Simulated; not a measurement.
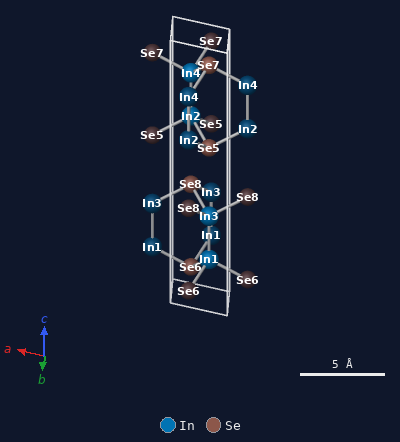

Figure 1. The input geometry (ball-and-stick view of the cell of the calculation, seen at an oblique angle; neighbours outside the cell are drawn fainter; atoms are numbered from 1 in the order of the input).

## Band-structure calculation of InSe (part 1 of 2)

The run: band-structure calculation of InSe (P6₃/mmc, 8 atoms in the cell). Method and program: DFT, PBE, plane waves, PAW, no spin polarisation.

The structure derives from an entry of the Crystallography Open Database. The geometry comes from this level: r2scan-rvv10. Figures and captions count atoms from 1; the log counts them from 0 in places.

### Output
```
scf.n_extra_bands = 6 over 58 filled bands (N_el = 116.0): the run solves 64 bands
Engine: dft, aarch64-unknown-linux-gnu
Pseudopotentials: kind: paw
Pseudopotential: In, paw, valence charge 13, recommended cutoff 420 eV (normal), In.paw
Pseudopotential: Se, paw, valence charge 16, recommended cutoff 420 eV (normal), Se.paw
Functional definition: PBE
  parameter kappa = 0.804
  parameter beta = 0.06672455060314922
  exchange = pbe_x(kappa = kappa, mu = beta*pi^2/3)
  correlation = pbe_c(beta = beta)
Crystal: 8 atoms, lattice volume = 236.657 Å³
Basis set: ecut = 420 eV, 4653 PW (Γ), exchange–correlation on 54×54×240 points (8 copies of the dense FFT grid, shifted against one another)
Bands: 64, of which v1, the nominal top of the filled ones, is band 58 counted from 1 (57 counted from 0)
Symmetry: 24 space group operations
Space group: P63/mmc (ITA 194), of the structure as read, at distance tolerance 6.2e-5 Å
k-points: 38 of 288
Non-local potential: In, projectors of the file, l = 0: 2, l = 1: 2, l = 2: 2, l = 3: 2
Non-local potential: Se, projectors of the file, l = 0: 2, l = 1: 2, l = 2: 3, l = 3: 1
PAW form: soft (Blöchl's): semilocal exchange-correlation on the pseudo side does not see the compensation charge
PAW one-centre angular grid: In, 590 points (default); XC on 64 Gauss nodes
PAW one-centre angular grid: Se, 590 points (default); XC on 64 Gauss nodes
Initial density: superposition of atomic densities (neutral atoms: chi_scale 0, normalization atom), corrected by the library's trained network
Initial wavefunctions: pseudopotential atomic-orbital guess
Functional: x = pbe(κ = 0.804, μ = 0.2195149727645171), c = pbe(β = 0.06672455060314922)
SCF iter   1: F=—  HF=-44271.775373 eV  |F-HF|=—  |Δ(HF+E_count)|=         —  Δρ=1.60e-3  dr2=1.50e-2  ethr=1.77e-3  ⟨swp⟩=6.3  Hψ=9918  notcnv=0
preconditioner: auto → Resta (q_TF=auto, 2.423 Å⁻¹)  ε∞=3.7  [insulator: Δε(μ)=0.443 eV  Ē_g=12.783 eV  σ=0.020 eV  W_gap=1.00  n_scr=66 (ndim 8)  ℏωp=21.0 eV  f_vac=0.093  D(μ)=0.00/eV (n_scr^D=0)  ε∞_Penn≈3.7]
SCF iter   2: F=—  HF=-44271.772015 eV  |F-HF|=—  |Δ(HF+E_count)|=   3.36e-3  Δρ=6.07e-4  dr2=8.20e-4  ethr=1.29e-5  ⟨swp⟩=2.2  Hψ=4525  notcnv=0  defer=74
SCF iter   3: F=—  HF=-44271.772285 eV  |F-HF|=—  |Δ(HF+E_count)|=   2.70e-4  Δρ=2.80e-4  dr2=1.81e-4  ethr=7.07e-7  ⟨swp⟩=2.0  Hψ=2877  notcnv=0  defer=74
SCF iter   4: F=—  HF=-44271.772443 eV  |F-HF|=—  |Δ(HF+E_count)|=   1.58e-4  Δρ=5.09e-5  dr2=8.37e-6  ethr=1.56e-7  ⟨swp⟩=2.0  Hψ=3042  notcnv=0  defer=74
SCF iter   5: F=—  HF=-44271.772497 eV  |F-HF|=—  |Δ(HF+E_count)|=   5.39e-5  Δρ=1.75e-5  dr2=8.26e-7  ethr=7.22e-9  ⟨swp⟩=2.0  Hψ=3802  notcnv=0  defer=74
SCF iter   6: F=-44271.772498 eV  HF=-44271.772498 eV  |F-HF|=2.71e-8  |Δ(HF+E_count)|=   1.14e-6  Δρ=3.46e-6  dr2=4.34e-8  ethr=8.62e-11  ⟨swp⟩=13.0  Hψ=18205  notcnv=0
SCF 1 converged in 6 iterations: F = -44271.772498 eV  dr2 = 4.34e-8
  Residual-converged pass: ⟨swp⟩=1.0  Hψ=2585  notcnv=0  max |occ|·‖R‖ = 7.0e-9 eV (tolerance 1.0e-8 eV)  dr2=4.34e-8  dr2_onsite=1.93e-8  max |Δocc| = 2.7e-15
  greatest PAW one-centre occupation: 1.000 electrons in one spin orbital (limit 2), on the Se atom at site 6 (counted from 0), in its partial waves of l = 2
```

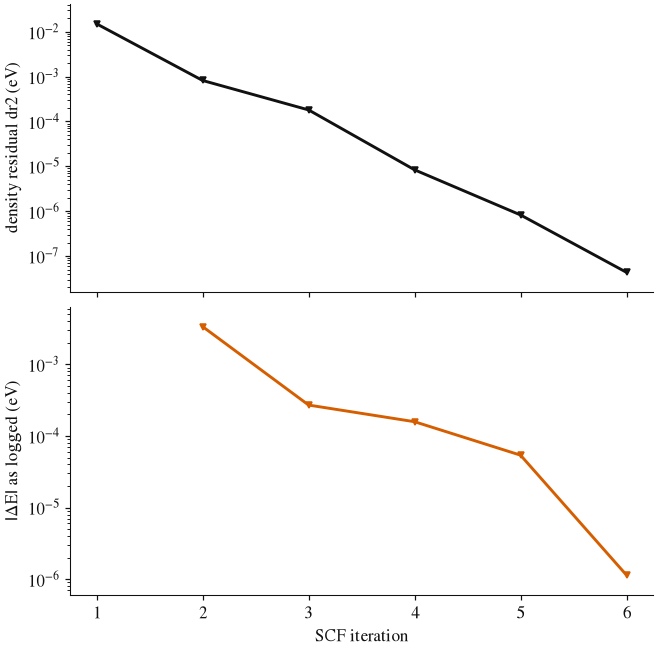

Figure 2. Convergence of the self-consistent field: density residual dr2 and size of the energy change against the SCF iteration. The residual falls at every step.

```
NSCF: frozen V_eff on 93 k-points
SCF converged after 6 iterations
Free energy (F): -44271.772498 eV
Harris-Foulkes:  -44271.772498 eV  (|F-HF|=2.71e-8)
Internal energy: -44271.772498 eV  (E = F + TS)
E sigma→0 (E₀):  -44271.772498 eV
Entropy (-TS):   -0.000000 eV (-0.000 meV/atom)
Fermi energy:    7.332476 eV
--- Per-component energies (eV) ---
  E_band       = -1841.559658
  E_kinetic    = 1446.253802
  E_local      = -15931.454380  (includes V_loc(G=0)·N_el)
  E_nonlocal   = -914.209173
  E_hartree    = 7342.849480
  E_xc         = -1277.842072
  E_vxc        = -789.527305  (∫ρ·V_xc dr)
  E_paw        = -24265.389264  (= ΣΔE_a)
  E_vpaw       = -338.334792  (= ΣTr[D̂ρ^β])
  E_aug_tail   = -0.002292  (compensation charges beyond the density's cutoff)
  E_ewald      = -10671.978599
  E_smearing   = -0.000000  (= −TS)
  E_closure    = 0.000000  (closes the sum)
  Σ components = -44271.772498   (vs F -44271.772498, Δ=0.00e0)
--- Forces (eV/Å), atoms counted from 1 ---
  atom   1  In    -0.00000000    -0.00000000     0.11597536
  atom   2  In    -0.00000000     0.00000000     0.11597536
  atom   3  In     0.00000000    -0.00000000    -0.11597536
  atom   4  In    -0.00000000     0.00000000    -0.11597536
  atom   5  Se     0.00000000    -0.00000000    -0.19500083
  atom   6  Se    -0.00000000     0.00000000    -0.19500083
  atom   7  Se     0.00000000    -0.00000000     0.19500083
  atom   8  Se     0.00000000     0.00000000     0.19500083
  max |Σ_I F_I| component: 8.33e-17 eV/Å
--- Stress (GPa, compression-positive) ---
        2.447058      -0.000000       0.000000
       -0.000000       2.447058       0.000000
        0.000000       0.000000       2.356810
  P = ⅓ Tr σ = 2.4170 GPa (24.170 kbar)
--- Band table (eV; the first three rows and the last of 38) ---
  k-point 0: bands = ["-40.3183", "-40.3183", "-40.3183", "-40.3183", "-40.3183", "-40.3183", "-40.3183", "-40.3183", "-40.2882", "-40.2882", "-40.2882", "-40.2882", "-40.2880", "-40.2880", "-40.2880", "-40.2880", "-40.2769", "-40.2769", "-40.2769", "-40.2769", "-7.6755", "-7.6751", "-7.4852", "-7.4852", "-7.4849", "-7.4849", "-7.4003", "-7.4003", "-7.4001", "-7.4001", "-7.3893", "-7.3893", "-7.3893", "-7.3893", "-7.2092", "-7.2092", "-7.2090", "-7.2090", "-7.2000", "-7.1942", "-6.3674", "-6.2222", "-6.1393", "-5.9849", "0.8415", "1.1509", "2.9005", "3.7137", "5.6577", "5.7485", "5.7485", "5.8231", "5.8231", "5.9140", "5.9140", "5.9925", "5.9925", "7.1032", "7.5526", "8.7790", "9.2347", "9.2529", "11.3541", "11.3541"]
  k-point 1: bands = ["-40.3183", "-40.3183", "-40.3183", "-40.3183", "-40.3183", "-40.3183", "-40.3183", "-40.3183", "-40.2882", "-40.2882", "-40.2882", "-40.2882", "-40.2880", "-40.2880", "-40.2880", "-40.2880", "-40.2769", "-40.2769", "-40.2769", "-40.2769", "-7.6753", "-7.6753", "-7.4850", "-7.4850", "-7.4850", "-7.4850", "-7.4002", "-7.4002", "-7.4002", "-7.4002", "-7.3893", "-7.3893", "-7.3893", "-7.3893", "-7.2091", "-7.2091", "-7.2091", "-7.2091", "-7.1971", "-7.1971", "-6.3164", "-6.3164", "-6.0405", "-6.0405", "0.9792", "0.9792", "3.2808", "3.2808", "5.7775", "5.7775", "5.7775", "5.7775", "5.9616", "5.9616", "5.9616", "5.9616", "6.2458", "6.2458", "8.3291", "8.3291", "9.2480", "9.2480", "11.4116", "11.4116"]
  k-point 2: bands = ["-40.3183", "-40.3183", "-40.3183", "-40.3183", "-40.3183", "-40.3183", "-40.3183", "-40.3183", "-40.2882", "-40.2882", "-40.2882", "-40.2882", "-40.2880", "-40.2880", "-40.2880", "-40.2880", "-40.2769", "-40.2769", "-40.2769", "-40.2769", "-7.6755", "-7.6751", "-7.5123", "-7.5092", "-7.4840", "-7.4836", "-7.4342", "-7.4303", "-7.3953", "-7.3951", "-7.3912", "-7.3912", "-7.3859", "-7.3858", "-7.2361", "-7.2329", "-7.2098", "-7.2096", "-7.1607", "-7.1601", "-6.2900", "-6.1508", "-6.0683", "-5.9191", "0.8899", "1.1737", "2.9321", "3.5999", "5.2384", "5.4027", "5.4287", "5.6303", "5.6536", "5.7376", "5.8327", "5.9224", "5.9851", "7.0566", "8.0620", "8.9930", "9.5884", "9.6329", "10.9607", "11.1402"]
  k-point 37: bands = ["-40.3182", "-40.3182", "-40.3181", "-40.3181", "-40.3181", "-40.3181", "-40.3181", "-40.3181", "-40.2882", "-40.2882", "-40.2881", "-40.2881", "-40.2881", "-40.2881", "-40.2880", "-40.2880", "-40.2768", "-40.2768", "-40.2767", "-40.2767", "-7.8033", "-7.8033", "-7.7097", "-7.7097", "-7.6101", "-7.6101", "-7.5046", "-7.5046", "-7.3892", "-7.3892", "-7.3502", "-7.3502", "-7.3395", "-7.3395", "-7.2456", "-7.2456", "-7.2420", "-7.2420", "-7.0398", "-7.0398", "-4.9316", "-4.9316", "-4.8642", "-4.8642", "0.9017", "0.9017", "1.6636", "1.6636", "3.1457", "3.1457", "3.5705", "3.5705", "4.5606", "4.5606", "4.7779", "4.7779", "5.5406", "5.5406", "8.9202", "8.9202", "9.4856", "9.4856", "10.5938", "10.5938"]
```

### File rho_z.tsv
```
# z_ang	rho[e/angstrom^3]
# format = dft-planar-average/11
# lattice	4.018111905	0.000000000	0.000000000
# lattice	-2.009055953	3.479786985	0.000000000
# lattice	0.000000000	0.000000000	16.925613538
# sites	8
# site	49	-0.000000000	2.319857990	2.838464881
# site	49	2.009055953	1.159928995	11.301271650
# site	49	-0.000000000	2.319857990	5.624341888
# site	49	2.009055953	1.159928995	14.087148657
# site	34	-0.000000000	2.319857990	10.033266948
# site	34	2.009055953	1.159928995	1.570460179
# site	34	-0.000000000	2.319857990	15.355153359
# site	34	2.009055953	1.159928995	6.892346590
0.000000	3.666509e-2
0.141047	3.966404e-2
0.282094	4.950096e-2
0.423140	6.682910e-2
0.564187	9.378991e-2
0.705234	1.310654e-1
0.846281	1.848338e-1
0.987327	2.793940e-1
1.128374	4.625877e-1
1.269421	7.843288e-1
1.410468	1.187718e0
1.551515	1.429464e0
1.692561	1.310510e0
1.833608	9.574312e-1
1.974655	6.454525e-1
2.115702	4.984341e-1
2.256748	4.964889e-1
2.397795	5.891992e-1
2.538842	7.236742e-1
2.679889	8.416416e-1
2.820936	8.862008e-1
2.961982	8.260530e-1
3.103029	6.797030e-1
3.244076	4.991239e-1
3.385123	3.354500e-1
3.526169	2.171581e-1
3.667216	1.467249e-1
3.808263	1.100180e-1
3.949310	9.144688e-2
4.090357	8.261320e-2
4.231403	8.000424e-2
4.372450	8.261320e-2
4.513497	9.144688e-2
4.654544	1.100180e-1
4.795591	1.467249e-1
4.936637	2.171581e-1
5.077684	3.354500e-1
5.218731	4.991239e-1
5.359778	6.797030e-1
5.500824	8.260530e-1
5.641871	8.862008e-1
5.782918	8.416416e-1
5.923965	7.236742e-1
6.065012	5.891992e-1
6.206058	4.964889e-1
6.347105	4.984341e-1
6.488152	6.454525e-1
6.629199	9.574312e-1
6.770245	1.310510e0
6.911292	1.429464e0
7.052339	1.187718e0
7.193386	7.843288e-1
7.334433	4.625877e-1
7.475479	2.793940e-1
7.616526	1.848338e-1
7.757573	1.310654e-1
7.898620	9.378991e-2
8.039666	6.682910e-2
8.180713	4.950096e-2
8.321760	3.966404e-2
8.462807	3.666509e-2
8.603854	3.966404e-2
8.744900	4.950096e-2
8.885947	6.682910e-2
9.026994	9.378991e-2
9.168041	1.310654e-1
9.309087	1.848338e-1
9.450134	2.793940e-1
9.591181	4.625877e-1
9.732228	7.843288e-1
9.873275	1.187718e0
10.014321	1.429464e0
10.155368	1.310510e0
10.296415	9.574312e-1
10.437462	6.454525e-1
10.578508	4.984341e-1
10.719555	4.964889e-1
10.860602	5.891992e-1
11.001649	7.236742e-1
11.142696	8.416416e-1
11.283742	8.862008e-1
11.424789	8.260530e-1
11.565836	6.797030e-1
11.706883	4.991239e-1
11.847929	3.354500e-1
11.988976	2.171581e-1
12.130023	1.467249e-1
12.271070	1.100180e-1
12.412117	9.144688e-2
12.553163	8.261320e-2
12.694210	8.000424e-2
12.835257	8.261320e-2
12.976304	9.144688e-2
13.117350	1.100180e-1
13.258397	1.467249e-1
13.399444	2.171581e-1
13.540491	3.354500e-1
13.681538	4.991239e-1
13.822584	6.797030e-1
13.963631	8.260530e-1
14.104678	8.862008e-1
14.245725	8.416416e-1
14.386772	7.236742e-1
14.527818	5.891992e-1
14.668865	4.964889e-1
14.809912	4.984341e-1
14.950959	6.454525e-1
15.092005	9.574312e-1
15.233052	1.310510e0
15.374099	1.429464e0
15.515146	1.187718e0
15.656193	7.843288e-1
15.797239	4.625877e-1
15.938286	2.793940e-1
16.079333	1.848338e-1
16.220380	1.310654e-1
16.361426	9.378991e-2
16.502473	6.682910e-2
16.643520	4.950096e-2
16.784567	3.966404e-2
```

Cost: the PBE band structure behind this (8 atoms in its input) took 20 s on 4 threads of Arm Neoverse V1, with a peak memory of 1.2 GiB. The command was `dft run input.yaml --threads 4 --pin off --max-ram 7372MiB --backend cpu --events-out ev --progress --plain --runs-dir out`. The host was shared with other jobs. The program was a development build.
